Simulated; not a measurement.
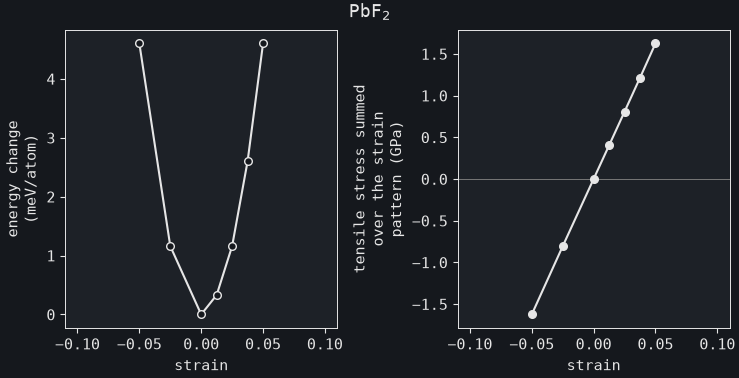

Plotted: energy change and tensile stress summed over the strain pattern against strain for PbF₂, space group Fm-3m (No. 225).

The given structure:
```
CELL_PARAMETERS angstrom
0.00000 2.96985 2.96985
2.96985 0.00000 2.96985
2.96985 2.96985 0.00000
ATOMIC_POSITIONS crystal
Pb 0.00000 0.00000 0.00000
F 0.25000 0.25000 0.25000
F 0.75000 0.75000 0.75000
```

How it was computed, with an electronic-structure code: homogeneous strain of a crystal along one Voigt pattern with engineering shear, fractional coordinates fixed, by plane-wave density functional theory with PAW datasets, free energies less that of the undisturbed cell; scalar-relativistic. Level: PBE, no spin polarisation.

wave cutoff 420 eV; k mesh 8×8×8; occupations Gaussian; smearing width 0.05 eV; k shift (0, 0, 0) (mesh steps); start as given; strain pattern (0, 0, 0, 0, 1, 0) (xx yy zz yz xz xy with engineering shear).

The points at strain −0.075, −0.025, 0.05 and 0.1 follow from computed ones by symmetry.

The points at strain −0.1000, −0.0750, 0.0625, 0.0750, 0.0875 and 0.1000 are left out of the plot. What values does the calculation give there?

```
 strain  energy change (meV/atom)  tensile stress summed over the strain pattern (GPa)
-0.1000                     18.61                                               -3.325
-0.0750                     10.39                                               -2.461
 0.0625                      7.19                                                2.040
 0.0750                     10.39                                                2.461
 0.0875                     14.17                                                2.889
 0.1000                     18.61                                                3.325
```

Keep in mind: reference crystal is not relaxed.

Cost: 9 of the runs behind this (PBE single point; inputs of 3 atoms) needed 2.1 to 4.9 s of wall time each (median 3.6 s), on one thread of Arm Neoverse V1 or Arm Neoverse V2. Launch command: `dft run input.yaml --threads 1 --pin off --max-ram 2560MiB --backend cpu --events-out ev --progress --plain --runs-dir out`. The hosts were shared, and the program was a development build.
